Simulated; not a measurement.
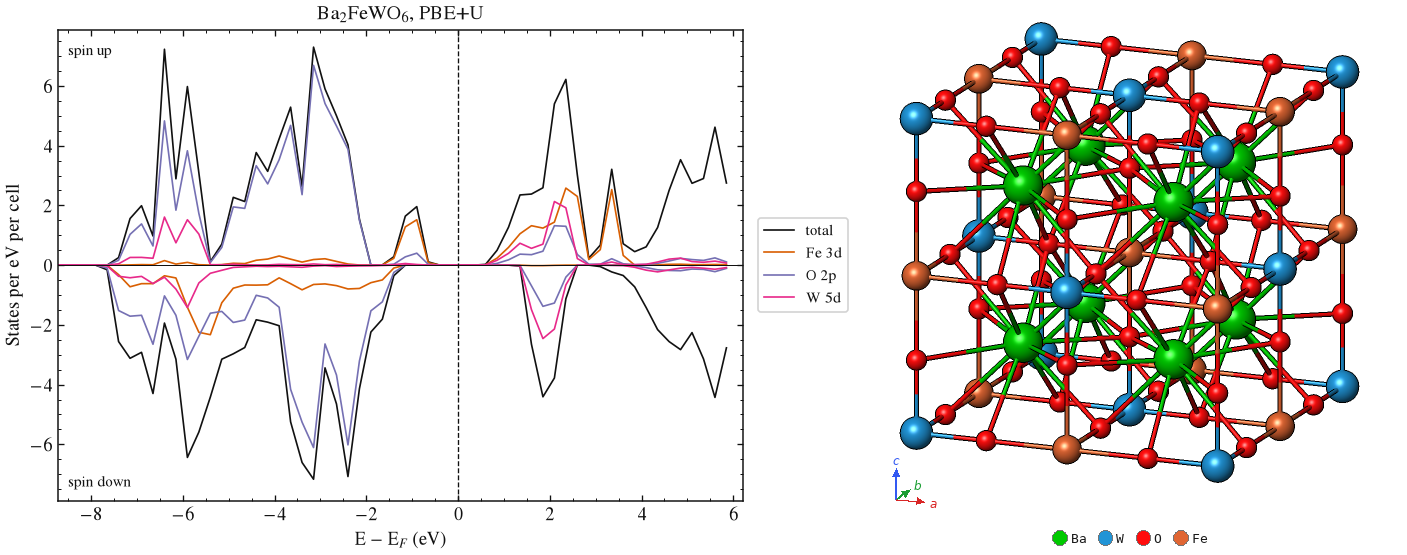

Density of states of Ba₂FeWO₆, space group Fm-3m, 10 atoms in the cell, a database entry, rescaled, beside the structure. DFT with PBE, PAW plane waves, Ueff = 2.95 eV on Fe d, spin-polarised, 5×5×5 k mesh, 420 eV cutoff, Fermi-Dirac smearing of 0.1 eV. Energies are counted from the Fermi level. The partial curves are projected on Löwdin-orthogonalised atomic shells; they sum to less than the total at higher energies, where shells without a projector contribute. Spin-down states are drawn negative.

There is a gap; over the k points computed it is 1.32 eV. By projected weight, the top eV of the valence band is Fe 3d (60 %) and O 2p (35 %); the bottom eV of the conduction band is Fe 3d (50 %), W 5d (35 %) and O 2p (15 %). The upper group of valence states starts about 6.9 eV under the valence-band top (which lies at −0.7 eV on this axis), with a gap beneath it; it holds about 42 electrons a cell. The two spin channels differ: the cell has a net moment of 4.0 μB, with spin down in the majority.

Gaps of Fe, Co and Ni magnets come out somewhat low on these PAW datasets. The run kept no symmetry, so the electronic state (orbital or magnetic order) can be less symmetric than the lattice. The atoms aren't at rest in this cell (largest force 1.9 eV/Å), so the relaxed material can differ. The cell is at 8 GPa in this functional. Spin-orbit coupling is left out, which matters for W.

Time and hardware: the run behind this (10 atoms in its input) needed 2.1 min (wall time) on 2 threads (processor not recorded). The program was a development build.
